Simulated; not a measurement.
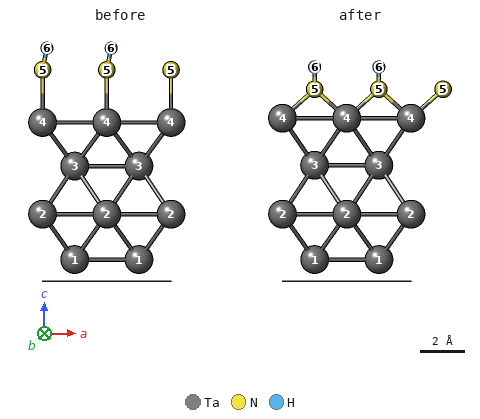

The structure of a slab of composition Ta$_{4}$HN (cut from the Fm-3m phase) before (left) and after (right) a constrained relaxation, at one scale.

The picture is a ball-and-stick view of the 2 × 3 repeat of the cell, outlined in the plane, without the vacuum, seen along the b axis.

Case: NH put at a top Ta site. The slab is the (1 0 0) face of Ta with NH on it. 2 atoms are held fixed.

Level of theory: DFT PBEsol, scalar-relativistic, plane waves, PAW.

Input file:
```yaml
crystal:
  lattice:
    - [2.9525883348, 0.0, 0.0]
    - [0.0, 2.9525883348, 0.0]
    - [0.0, 0.0, 26.2633857008]
  atoms:
    - { symbol: Ta, position: [0.5, 0.5, 0.3236444873] }
    - { symbol: Ta, position: [0.0, 0.0, 0.4031390071] }
    - { symbol: Ta, position: [0.5, 0.5, 0.4872735658] }
    - { symbol: Ta, position: [0.0, 0.0, 0.5635568726] }
    - { symbol: "N", position: [0.0, 0.0, 0.6557003619] }
    - { symbol: H, position: [0.067701732, 0.0021910487, 0.693776184] }
basis:
  ecutwfc: 420
kpoints:
  mp_grid: { grid: [10, 10, 1] }
hamiltonian:
  xc: pbesol
scf:
  occupations: { method: gaussian, width: 0.1 }
output:
  forces: true
  eigenvalues: true
  write_density: true
  write_potential: true
  elf: true
  volumetric_format: npy
relax:
  adjacent_minimum: "off"
  f_tol: 0.03
  max_steps: 70
  constraints: [{ sites: [0, 1] }]
efield:
  axis: 3
  dipole_correction: true
  ramp_width: 0.04
```

Run as
```bash
dft run input.yaml --threads 2 --pin off --max-ram 5120MiB --backend cpu --events-out ev --progress --plain --runs-dir out
```

Q: What changed between the two?

A: The energy falls by 3.830 eV per cell of the calculation in 15 accepted moves (16 points after the start). Largest force component left free by the constraints: 4.6 eV/Å at the start, 0.016 eV/Å at the end. 1 step only repeated the SCF at the same geometry. The atom that moves furthest is N5 (1.72 Å at 59° to the normal (−c side)). By element the largest moves are N 1.72 Å, H 1.54 Å, Ta 0.20 Å. The cell stays as it was. Near-neighbour distances that change, for instance: Ta4–N5 3.818 → 1.987 Å, Ta4–N5 (another image) 2.420 → 1.987 Å, Ta3–Ta4 2.894 → 3.006 Å, Ta2–Ta3 3.040 → 3.069 Å. New near contacts form, among them: Ta4–N5 (3.82 → 1.99 Å). Among the angles between lasting bonds that change: Ta4–N5–H6 168.7° → 132.0°. Cost: 2.9 min on 2 threads of Intel(R) Xeon(R) 6975P-C (Granite Rapids) (shared host), peak memory 0.73 GiB.

Limits of the set-up: the periodic images lie only 3.0 Å apart, so the values are limited by the cell's size.
